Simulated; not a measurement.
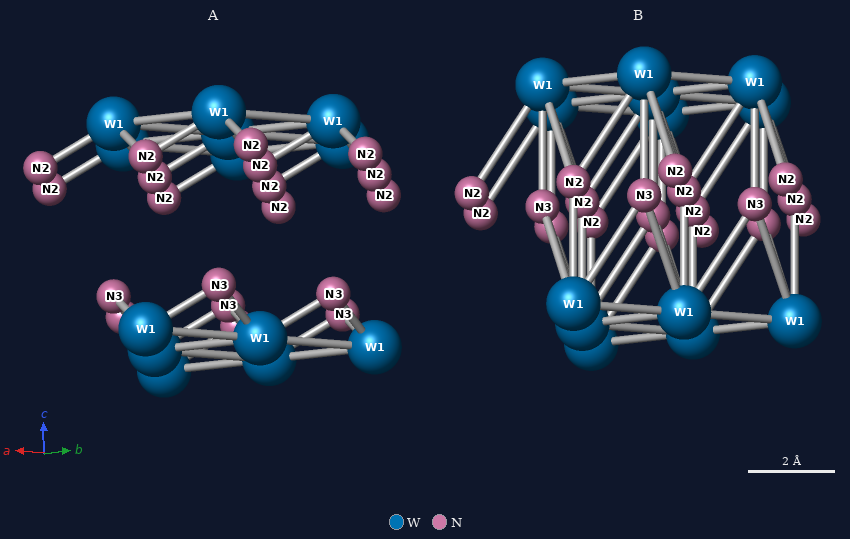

Two geometries of crystalline WN₂ (set up in R-3m) (coarse preliminary run), drawn at one scale. One is the start of a relaxation, the other its converged end. The picture is a ball-and-stick view of the atoms within 5.0 Å of the atom that moves most (axes of the conventional cell (3 times the calculation's cell)), seen from a free direction. Lengths and directions refer to the drawn axes.

All numbers below come from DFT PBEsol, scalar-relativistic, plane waves, PAW. Settings: plane-wave cutoff 420 eV; k-point mesh 9 × 9 × 9; occupations gaussian; smearing width 0.1 eV; no spin polarisation; cell and atoms relaxed; force threshold 0.05 eV/Å; at most 80 steps.

Which geometry has the lower energy?

Answer. Structure A is the relaxed one. Over 14 accepted moves (16 points after the start) the energy falls by 2724 meV per atom. The largest force component goes from 0.27 to 0.00057 eV/Å. Pressure: −24.63 GPa at the start and 0.00 GPa at the end. At 2 points the geometry stayed and the basis and grid were re-selected for the new cell (energy shift of 1.8 meV per atom at most each time). The largest moves relative to the cell, 1.38 Å, are those of N2 and N3. N3 goes along −c. W stays in place. The volume changes by +1.1 %, with a = b 2.890 → 2.992 Å (+3.5 %), c 16.400 → 15.466 Å (−5.7 %). Some distances before and after: N2–N3 1.703 → 3.533 Å, W1–N2 2.903 → 4.118 Å, W1–N2 (another image) 3.059 → 2.015 Å, W1–W1 2.890 → 2.992 Å. The space group stays R-3m (No. 166).

Time and hardware: the PBEsol cell relaxation behind this (3 atoms in its input) needed 18 s of wall time on 4 threads of Intel Xeon Platinum 8259CL (Skylake/Cascade Lake), with a peak memory of 0.44 GiB. The command was `dft run input.yaml --threads 4 --pin off --max-ram 9216MiB --backend cpu --events-out ev --progress --plain --runs-dir out`. The host was shared, so the time is rough. The program was a development build.
